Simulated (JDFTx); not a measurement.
## TlCl: 7 runs along one coordinate

System: TlCl (2 atoms in the cell).
Method: Kohn-Sham DFT of a periodic cell, LDA, PseudoDojo-SR-LDA-0.4.1-standard, no spin polarisation (JDFTx 1.7.0 (patched build)).

The 7 runs differ only in the geometry, by an even scaling of the cell at fixed fractional positions. The structure derives from an entry of the Crystallography Open Database.

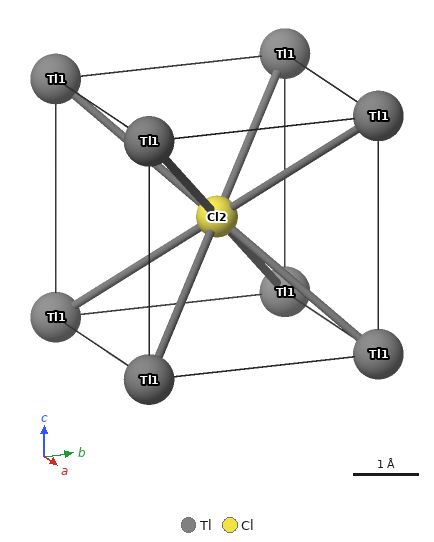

Figure 1. The structure of run 4 (ball-and-stick view of the cell of the calculation, seen slightly off an axis; atoms are numbered from 1 in the order of the input). An atom can appear more than once, as a periodic image.

## Input of run 4
```
lattice Cubic 7.2452099618
coords-type Lattice
ion Tl     0.0000000000     0.0000000000     0.0000000000 1
ion Cl     0.5000000000     0.5000000000     0.5000000000 1

ion-species pseudo/Tl.upf
ion-species pseudo/Cl.upf
elec-cutoff 31 248
elec-ex-corr lda-PW
kpoint-folding 7 7 7
elec-smearing Fermi 0.0018374661
elec-n-bands 16
electronic-SCF nIterations 100 energyDiffThreshold 1e-09
electronic-minimize nIterations 30 energyDiffThreshold 1e-7
forces-output-coords Cartesian

dump-name run.$VAR
dump End Ecomponents EigStats BandEigs Kpoints Forces Stress ElecDensity Dtot KEdensity
```

Command:
```bash
jdftx -c 1 -i TlCl.in -o TlCl.out
```

Run 6 has the same physical settings and fractional positions; its lattice vectors (Å) are:
```
   3.884453    0.000000    0.000000
   0.000000    3.884453    0.000000
   0.000000    0.000000    3.884453
```

## Results, with one run withheld

```csv
run,volume per atom (Å³),"free energy per atom, from the lowest run given (meV)",pressure (GPa),gap on the mesh (eV)
1,26.488,0.00,−1.71,2.29
2,27.052,6.97,−2.28,2.31
3,27.615,15.82,−2.78,2.33
4,28.179,26.30,−3.21,2.36
5,28.743,38.19,−3.59,2.38
6,29.306,?,?,?
7,29.870,65.49,−4.19,2.42
```

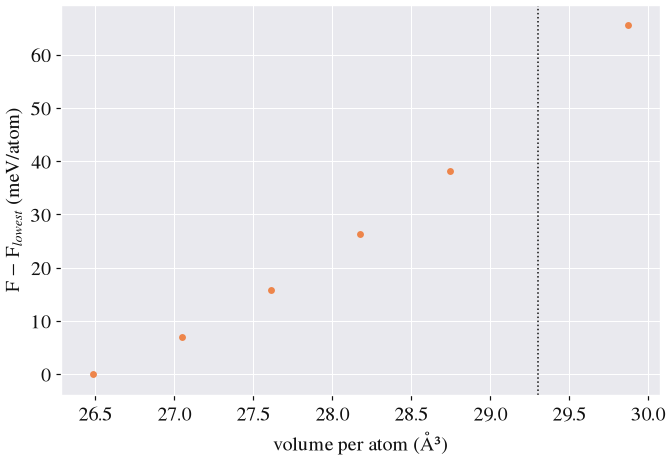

Figure 2. Free energy per atom of the runs given; the dotted line marks run 6.

Estimate the energy of run 6 from the others.

A cubic polynomial in V^(−2/3) (the Birch–Murnaghan form), fitted to the 6 runs given, misses them by at most 0.01 meV per atom. With x = V^(−2/3) − 0.10857 Å⁻², it reads F = 21.923 − 7286.8 x + 4.3493e+05 x² + 2.2774e+06 x³ (meV per atom). At run 6 it gives 51.30 meV per atom, and the run itself gives 51.32. The slope of the fit gives a pressure −dF/dV of −3.89 GPa there, and the run prints −3.91 GPa. The fit has no minimum inside this range. The gap on the mesh goes, without turning, from 2.29 eV in run 1 to 2.42 eV in run 7; run 6 has 2.40 eV. These are gaps of this functional on this mesh, which can miss the band edges; they aren't the measured gap.

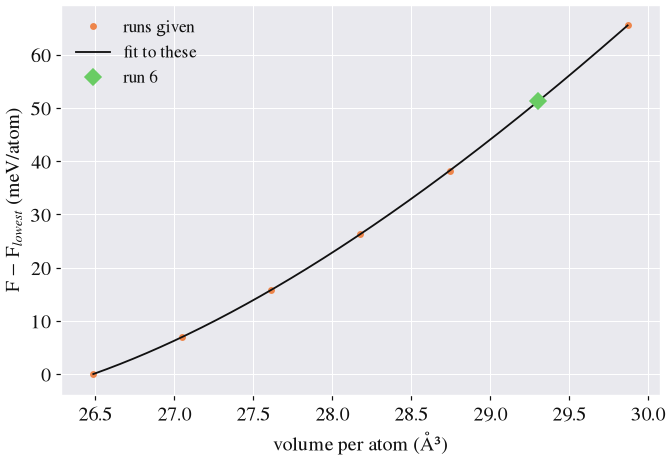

Figure 3. The fit and the withheld run.

## Some lines of the output (run 6)
```
[...]
unit cell volume = 395.536
     Etot =      -66.0098703201205552
        F =      -66.0098703201206973
	HOMO-LUMO gap: +0.088177
	Optical gap  : +0.088177 at state 3 ( [ +0.000000 +0.000000 +0.428571 ] spin 0 )
```

Notes: Spin–orbit coupling is left out, which matters for Tl.

Cost: 7 timed runs behind this (LDA equation of state; inputs of 2 atoms) took 21 to 30 s of wall time each (median 25 s), on one thread of Intel Xeon 6975P-C (Granite Rapids). The hosts were shared with other jobs.
